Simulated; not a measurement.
Sn (slab)

The calculation's input:

```
crystal:
  lattice:
    - [4.6255804275, 0.0, 0.0]
    - [0.0, 4.6255804275, 0.0]
    - [0.0, 0.0, 28.0831171487]
  atoms:
    - { symbol: Sn, position: [0.0, 0.5, 0.2670643704] }
    - { symbol: Sn, position: [0.0, 0.0, 0.3252982778] }
    - { symbol: Sn, position: [0.5, 0.0, 0.3835321852] }
    - { symbol: Sn, position: [0.5, 0.5, 0.4417660926] }
    - { symbol: Sn, position: [0.0, 0.5, 0.5] }
    - { symbol: Sn, position: [0.0, 0.0, 0.5582339074] }
    - { symbol: Sn, position: [0.5, 0.0, 0.6164678148] }
    - { symbol: Sn, position: [0.5, 0.5, 0.6747017222] }
    - { symbol: Sn, position: [0.0, 0.5, 0.7329356296] }
basis:
  ecutwfc: 420
kpoints:
  mp_grid: { grid: [8, 8, 1] }
hamiltonian:
  xc: pbesol
scf:
  occupations: { method: gaussian, width: 0.1 }
output:
  forces: true
  stress: true
  eigenvalues: true
  write_density: true
  write_potential: true
  elf: true
  volumetric_format: npy
efield:
  axis: 3
  dipole_correction: true
  ramp_width: 0.04
```

Command:

```sh
dft run input.yaml --threads 1 --pin off --max-ram 2560MiB --backend cpu --events-out ev --progress --plain --runs-dir out
```

Theory: DFT PBEsol, scalar-relativistic, plane waves, PAW.

**Predict the valence pseudo-density and electron localisation function between the atoms.**

Sn–Sn (2.83 Å): the density is about 0.34 e/Å³ at the midpoint; the ELF peaks at about 0.60 between the atoms.

**Does the calculation make it a metal, or give it a gap?**

It has no gap at the Fermi level at this level of theory.

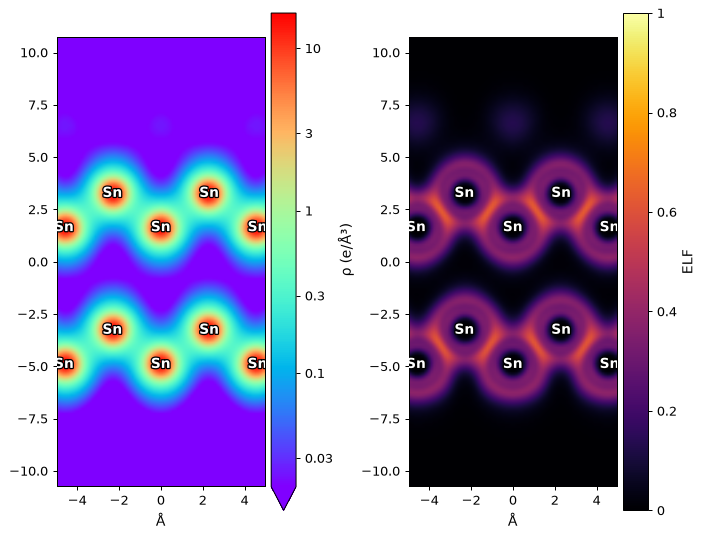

Computed valence pseudo-density and electron localisation function on the (010) plane of the calculation cell, a cut from vacuum to vacuum, in this order. 

The density is the valence pseudo-density of a PAW calculation; it isn't the true density close to the nuclei.

Cost: the PBEsol single point behind this (9 atoms in its input) took 3.3 min (wall time) on one thread of Arm Neoverse V1, with a peak memory of 1.1 GiB. The host was shared, so the time is rough. The program was a development build.
